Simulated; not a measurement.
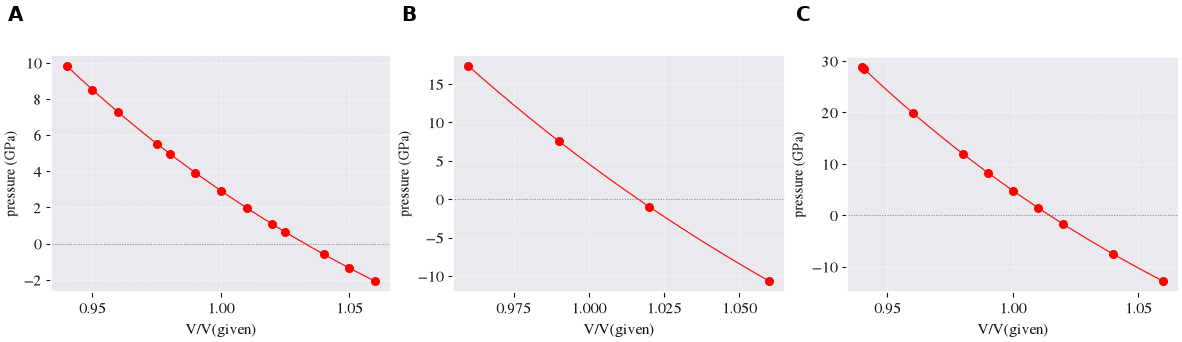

Each panel shows the pressure against V/V(given) for one of these solids: C, Fmmm (No. 69), 8.7 Å³/atom; SrO, Fm-3m (No. 225), 17.0 Å³/atom; TaC, Fm-3m (No. 225), 11.0 Å³/atom.

Method: periodic Kohn-Sham DFT of a crystal at fixed atoms, scaled to the stated factor times the given cell; pressure positive in compression, energy less spherical unpolarised free atoms. Level: PBE.

### Which panel belongs to which solid?

A is SrO (pressure from −2.1 GPa to 9.8 GPa); B is C (pressure from −10.7 GPa to 17.3 GPa); C is TaC (pressure from −12.9 GPa to 28.7 GPa).

For C, limits of the calculation: small gap, it may come from the mesh; the atomic fractions, and in a volume scan the shape, are frozen while scaling, which makes layered, chain and framework solids too stiff.

For TaC, limits of the calculation: no spin-orbit coupling on heavy atoms.

Timing: 27 timed runs behind this (inputs of 2 atoms) needed 1.5 to 22 s of wall time each (median 5.5 s), on one thread of various AMD EPYC, Arm Neoverse and Intel Xeon processors. The hosts were shared, and the program was a development build.
